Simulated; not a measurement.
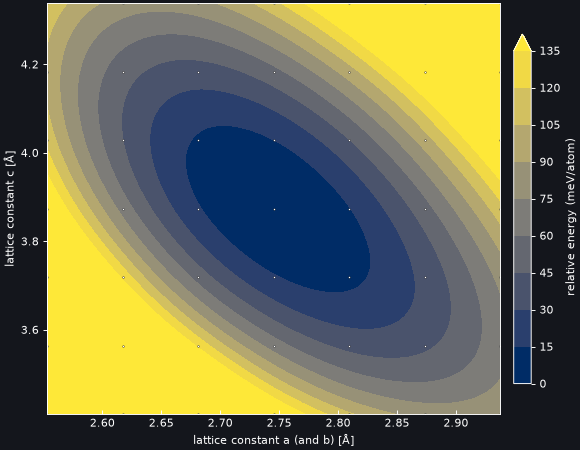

Energy landscape of TiGa (P4/mmm, No. 123; 2 atoms in the cell). The energy is mapped over the lattice constants a and c of the conventional cell. First axis: lattice constant a (and b). Second axis: lattice constant c. Nothing is relaxed (symmetry fixes all fractional coordinates). Grid: 7 × 7 points. Points are written as (first, second). Energies: meV/atom, counted from the lowest grid point. The calculation used DFT LDA, scalar-relativistic, plane waves, PAW. Settings: cutoff 520 eV, k-mesh 16×16×12 in the order of the run's cell vectors, gaussian smearing 0.15 eV, no spin polarisation.

The picture shows filled contours, dots at the grid points, one colour for all values above the top of the scale. Between grid points the surface is interpolated. 

> Describe this landscape.

The lowest grid point is at (2.745 Å, 3.873 Å). It is the only kind of minimum in the scanned range. The highest grid point, (2.553 Å, 3.409 Å), lies 597 meV/atom above the lowest. Round the minimum the valley is strongly tilted: raising lattice constant a (and b) shifts the best value of lattice constant c downwards (coupling k₁₂/√(k₁₁k₂₂) about 0.6).

Grid values (meV/atom):

```tsv
lattice constant c ↓, lattice constant a (and b) →	2.553	2.617	2.681	2.745	2.809	2.873	2.938
4.338	119	84	85	116	169	242	331
4.183	102	52	39	55	98	161	243
4.028	116	45	13	15	44	97	169
3.873	165	69	16	0	14	54	114
3.719	256	132	54	17	12	34	79
3.564	398	239	132	69	41	43	70
3.409	597	399	257	163	107	85	89
```

The input of one point:

```yaml
crystal:
  lattice:
    - [2.7453128711, 0.0, 0.0]
    - [0.0, 2.7453128711, 0.0]
    - [0.0, 0.0, 3.873484288]
  atoms:
    - { symbol: Ti, position: [0.5, 0.5, 0.5] }
    - { symbol: Ga, position: [0.0, 0.0, 0.0] }
basis:
  ecutwfc: 520.0
kpoints:
  mp_grid: { grid: [16, 16, 12] }
hamiltonian:
  xc: lda
scf:
  occupations: { method: gaussian, width: 0.15 }
output:
  forces: true
  stress: true
  eigenvalues: true
```

Each point was launched as `dft run input.yaml --threads 1 --pin off --max-ram 2048MiB --backend cpu --events-out ev --progress --plain --runs-dir out`. The whole map (49 points run) took 16 min on 1 thread of Arm Neoverse N1, on a shared host.
